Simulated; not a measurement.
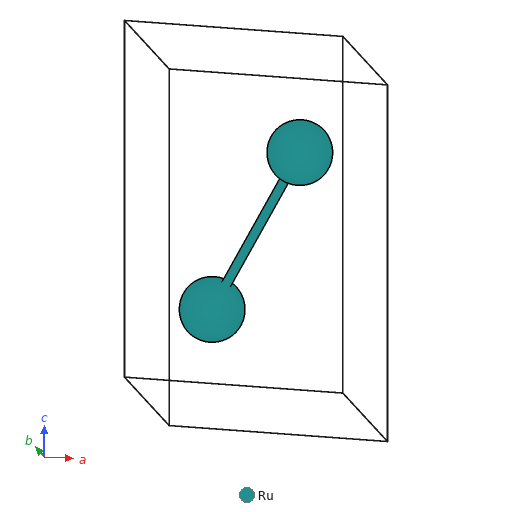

System: Ru, space group P6_3/mmc (No. 194). The picture shows the conventional cell.

Structure:
```yaml
crystal:
  lattice:
    - [2.70580, 0.00000, 0.00000]
    - [-1.35290, 2.34329, 0.00000]
    - [0.00000, 0.00000, 4.28190]
  atoms:
    - { symbol: Ru, position: [0.66667, 0.33333, 0.75000] }
    - { symbol: Ru, position: [0.33333, 0.66667, 0.25000] }
```

Computed with an electronic-structure code: plane-wave DFT, no spin polarisation; energies at scaled volumes of the given cell, shape and fractions fixed, counted from the fit's minimum, third-order Birch-Murnaghan fit. Level: SVWN5.

k mesh 11×11×6; occupations Fermi–Dirac; smearing width 0.05 eV; potentials built-in PAW; wave cutoff 420 eV; density cutoff 1680 eV.

Describe the result: the energy against volume. The volume takes the values 12.76, 13.03, 13.30, 13.57, 13.85, 14.12, 14.39 Å³/atom.

A third-order Birch–Murnaghan fit gives V0 = 13.08 Å³/atom, B0 = 367 GPa and B′ = 4.8. The energy is 9 meV/atom at volume 12.76 Å³/atom and 125 meV/atom at 14.39 Å³/atom; the lowest computed point is at volume 13.03 Å³/atom (0 meV/atom), in a single well.

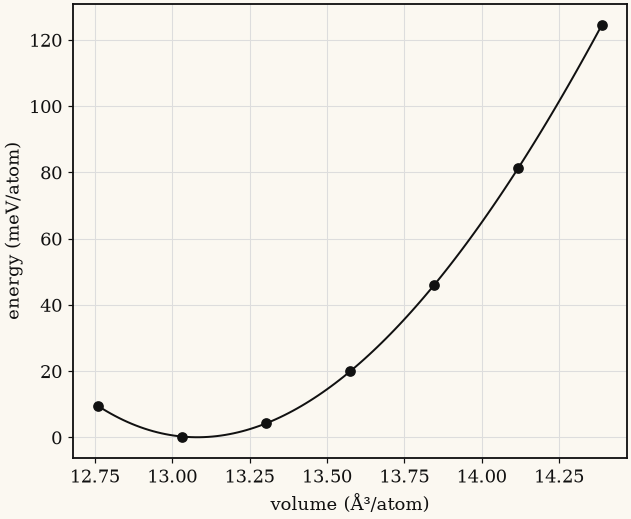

Note: the atomic fractions, and in a volume scan the shape, are frozen while scaling, which makes layered, chain and framework solids too stiff.

Timing: the SVWN5 equation of state behind this (2 atoms in its input) took 7.8 s of wall time on 2 threads of Arm Neoverse V1. The host was shared, and the program was a development build.
